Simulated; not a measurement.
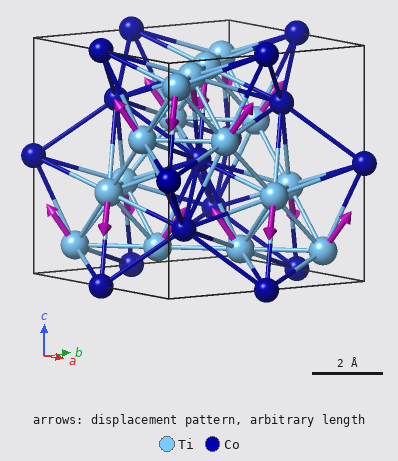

One vibrational mode of solid Ti₂Co at the zone centre. Displacements are drawn as purple arrows; their common scale and sign are arbitrary. The picture is a ball-and-stick view of the conventional cell (4 times the calculation's cell), seen from a free direction. Lengths and directions refer to the drawn axes.

Method: DFT LDA, scalar-relativistic, plane waves, PAW.

The input:
```yaml
crystal:
  lattice:
    - [0.0, 3.434254547, 3.434254547]
    - [3.434254547, 0.0, 3.434254547]
    - [3.434254547, 3.434254547, 0.0]
  atoms:
    - { symbol: Ti, position: [0.125, 0.125, 0.125] }
    - { symbol: Ti, position: [0.625, 0.125, 0.125] }
    - { symbol: Ti, position: [0.125, 0.125, 0.625] }
    - { symbol: Ti, position: [0.125, 0.625, 0.125] }
    - { symbol: Co, position: [0.5, 0.5, 0.5], spin: 0.58 }
    - { symbol: Co, position: [0.75, 0.75, 0.75], spin: 0.58 }
basis:
  ecutwfc: 420
kpoints:
  mp_grid: { grid: [10, 10, 10] }
hamiltonian:
  xc: lda
scf:
  occupations: { method: gaussian, width: 0.2 }
output:
  eigenvalues: true
  populations: true
magnetization:
  spin_polarized: true
phonons:
  method: dfpt
  eigenvectors: true
```

Command:
```bash
dft run input.yaml --threads 2 --pin off --max-ram 6144MiB --backend cpu --events-out ev --progress --plain --runs-dir out
```

The frequencies depend somewhat on the k-mesh and the smearing.

Question: Give the symmetry, activity and frequency of this mode.

Answer: This is the E_u mode (doubly degenerate; one member of the set is drawn) at 120i cm⁻¹, optical level 2 of 6, counted from below, silent by symmetry (neither infrared- nor Raman-active). The Co atoms stay at rest; atoms of one kind move against one another, with no net shift of their sublattice. The frequency is imaginary, so the structure is unstable against this distortion. Freezing in the drawn pattern lowers the space group from Fd-3m to I-4m2 (No. 119).

A run of the LDA phonon calculation behind this took 25 min of wall time on 2 threads of AMD EPYC 7R43 (Zen 3), with a peak memory of 4.1 GiB. The host was shared, and the program was a development build.
